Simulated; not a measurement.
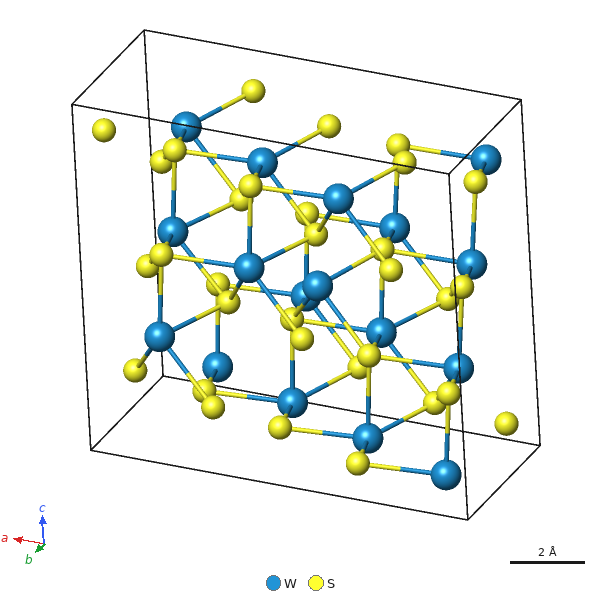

The image is a ball-and-stick drawing of a crystal, viewed from a general direction. The parallelepiped is the supercell. The host is WS₂, in a cell of 48 sites, and the cell carries a charge of +3.

Q: Name the defect and give its surroundings.

A: An interstitial tungsten atom. It is bonded to three S in a trigonal pyramidal arrangement at about 2.4 Å. Some metal-metal contacts may not be counted.

Theory: DFT PBE, scalar-relativistic, plane waves, PAW. Numerical settings: a plane-wave cutoff of 420 eV, k-mesh 2×2×2, Gaussian smearing of 0.01 eV, collinear spins.

Q: Does the defective cell carry a moment?

A: Yes, a net moment of 1.0 μB per cell in this solution.

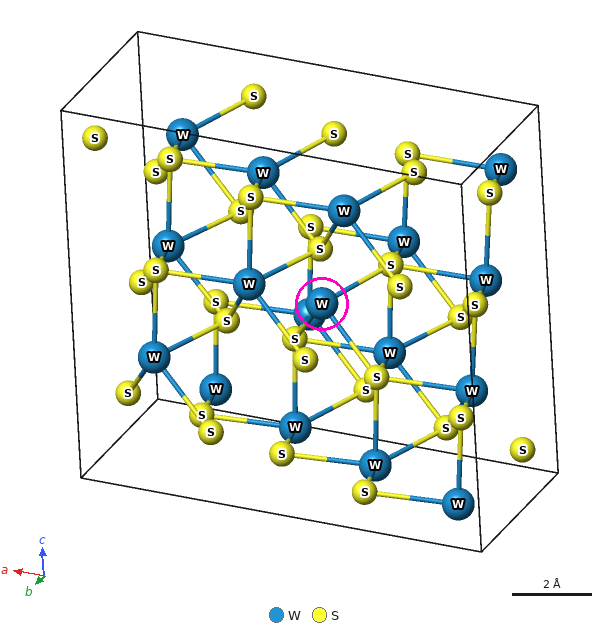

The same cell with a ring at the defect's site.

The atoms were relaxed in the host's cell with the program, DFT PBE, scalar-relativistic, plane waves, PAW.

The PBE relaxation behind this (49 atoms in its input) took 2.7 min of wall time on 4 threads of AMD EPYC 9R45 (Zen 5), with a peak memory of 5 GiB. The machine was shared, and the program was a development build.
